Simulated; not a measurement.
System: ZnSe₂, space group Pa-3 (No. 205).

Input of the run:
```
crystal:
  lattice:
    - [6.1726348124, 0.0, 0.0]
    - [0.0, 6.1726348124, 0.0]
    - [0.0, 0.0, 6.1726348124]
  atoms:
    - { symbol: Zn, position: [0.5, 0.5, 0.0] }
    - { symbol: Zn, position: [0.5, 0.0, 0.5] }
    - { symbol: Zn, position: [0.0, 0.5, 0.5] }
    - { symbol: Zn, position: [0.0, 0.0, 0.0] }
    - { symbol: Se, position: [0.1106348264, 0.8893651736, 0.3893651736] }
    - { symbol: Se, position: [0.8893651736, 0.3893651736, 0.1106348264] }
    - { symbol: Se, position: [0.3893651736, 0.1106348264, 0.8893651736] }
    - { symbol: Se, position: [0.6106348264, 0.6106348264, 0.6106348264] }
    - { symbol: Se, position: [0.8893651736, 0.1106348264, 0.6106348264] }
    - { symbol: Se, position: [0.1106348264, 0.6106348264, 0.8893651736] }
    - { symbol: Se, position: [0.6106348264, 0.8893651736, 0.1106348264] }
    - { symbol: Se, position: [0.3893651736, 0.3893651736, 0.3893651736] }
basis:
  ecutwfc: 420
kpoints:
  mp_grid: { grid: [6, 6, 6] }
hamiltonian:
  xc: lda
scf:
  occupations: { method: fixed }
output:
  eigenvalues: true
phonons:
  method: dfpt
  dielectric: true
  rigid_motions: translations
  qmesh: [2, 2, 2]
  temperatures: { t_max: 1000, t_step: 100 }
  qpath:
    path:
      - [[0.0, 0.0, 0.0], [0.0, 0.5, 0.0], [0.5, 0.5, 0.0], [0.0, 0.0, 0.0], [0.5, 0.5, 0.5], [0.0, 0.5, 0.0]]
      - [[0.5, 0.5, 0.5], [0.5, 0.5, 0.0], [0.5, 0.0, 0.0]]
    npoints: 8
```

Launched with:
```bash
dft run input.yaml --threads 4 --pin off --max-ram 12288MiB --backend cpu --events-out ev --progress --plain --runs-dir out
```

Method: harmonic phonon frequencies at the irreducible points of a q mesh with atoms at rest in the given cell, q in fractions of the reciprocal cell vectors, no long-range term at q = 0, imaginary frequencies are negative, the first points where there are many; plane waves with PAW datasets. Level: LDA, no spin polarisation.

```json
{"setting": "wave cutoff", "value": "420 eV"}
{"setting": "k mesh", "value": "6×6×6"}
{"setting": "occupations", "value": "fixed"}
{"setting": "pressure", "value": "0 GPa"}
{"setting": "phonon method", "value": "linear response"}
{"setting": "q mesh", "value": "2×2×2"}
```

Predict the phonon frequencies at several wave vectors (in fractions of the reciprocal vectors of the given cell).

No frequency is imaginary, so the structure is stable to these displacements at the wave vectors computed. The highest mode among the wave vectors computed lies at 263.9 cm⁻¹, at (0 0 0) (at the zone centre itself the field of polar modes is left out).

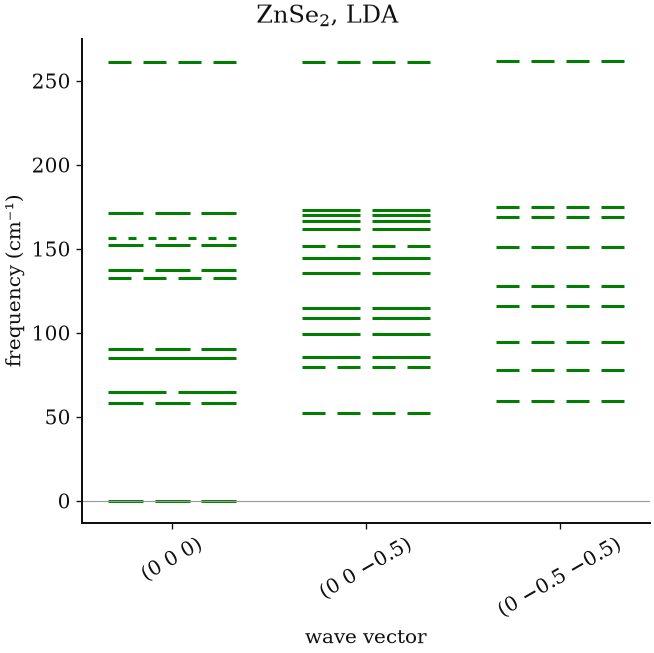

Imaginary frequencies are drawn as negative.

Caveats: a crossing between the sampled k points may be missed; response not fully shown to be converged on the k mesh; phonon interpolation lacks quadrupole term.

The LDA phonon run behind this needed 65 min of wall time on 4 threads of Intel Xeon at 2.5 GHz (Skylake/Cascade Lake), with a peak memory of 9 GiB. The host was shared with other jobs. The program was a development build.
